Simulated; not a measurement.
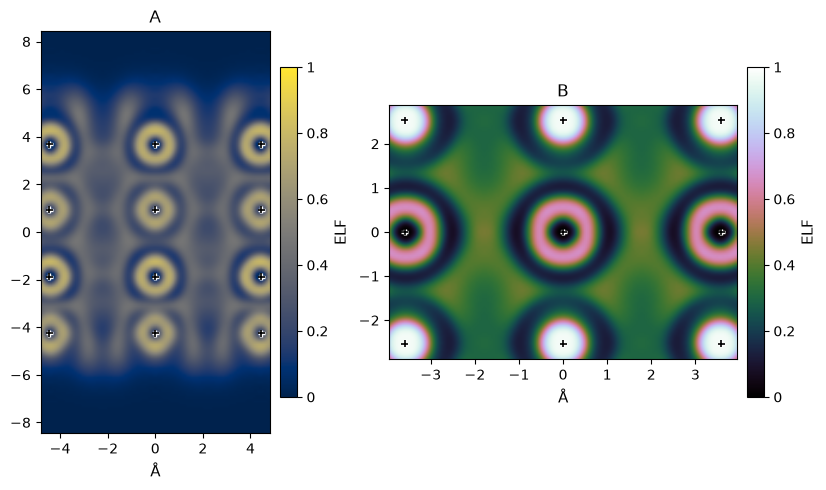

The electron localisation function of 2 systems, each on a plane through atoms (crosses mark nuclei in the plane).

Theory: DFT r2SCAN, scalar-relativistic, plane waves, PAW.

System 1: TiCo₃, the (110) plane of the conventional cell. Space group Pm-3m; spin-polarised.

```
Ti Co
1.0
     3.58720    0.00000    0.00000
     0.00000    3.58720    0.00000
     0.00000    0.00000    3.58720
Ti Co
1 3
Direct
  0.00000 0.00000 0.00000
  0.00000 0.50000 0.50000
  0.50000 0.00000 0.50000
  0.50000 0.50000 0.00000
```

System 2: Ta₅Ru₆ (slab), the (11̄0) plane of the calculation cell, a cut from vacuum to vacuum. Computed without spin polarisation.

```yaml
crystal:
  lattice:
    - [4.46165, 0.00000, 0.00000]
    - [-2.23083, 3.86390, 0.00000]
    - [0.00000, 0.00000, 24.10731]
  atoms:
    - { symbol: Ru, position: [0.66667, 0.33333, 0.32368] }
    - { symbol: Ta, position: [0.00000, 0.00000, 0.34730] }
    - { symbol: Ru, position: [0.33333, 0.66667, 0.38983] }
    - { symbol: Ta, position: [0.66667, 0.33333, 0.42211] }
    - { symbol: Ru, position: [0.00000, 0.00000, 0.46115] }
    - { symbol: Ta, position: [0.33333, 0.66667, 0.50000] }
    - { symbol: Ru, position: [0.66667, 0.33333, 0.53885] }
    - { symbol: Ta, position: [0.00000, 0.00000, 0.57789] }
    - { symbol: Ru, position: [0.33333, 0.66667, 0.61017] }
    - { symbol: Ta, position: [0.66667, 0.33333, 0.65270] }
    - { symbol: Ru, position: [0.00000, 0.00000, 0.67632] }
```

> Match each panel to its system.

Panel A is system 2, Ta₅Ru₆: the plane holds Ru and Ta. Ta–Ru (2.37 Å): the ELF is about 0.35 at the midpoint. Panel B is system 1, TiCo₃: the plane holds Ti and Co. Ti–Co (2.54 Å): the ELF is about 0.25 at the midpoint; no localised pair shows between them.

Wall-clock times: r2SCAN relaxation (11 atoms), 5.4 min on 2 threads of Intel Xeon Platinum 8488C (Sapphire Rapids); r2SCAN cell relaxation (4 atoms), 6.6 min on one thread of Intel Xeon Platinum 8259CL (Skylake/Cascade Lake). Launch command of the longer: `dft run input.yaml --threads 1 --pin off --max-ram 2560MiB --backend cpu --events-out ev --progress --plain --runs-dir out`. Each time covers all that its run computed. The hosts were shared with other jobs. The program was a development build.
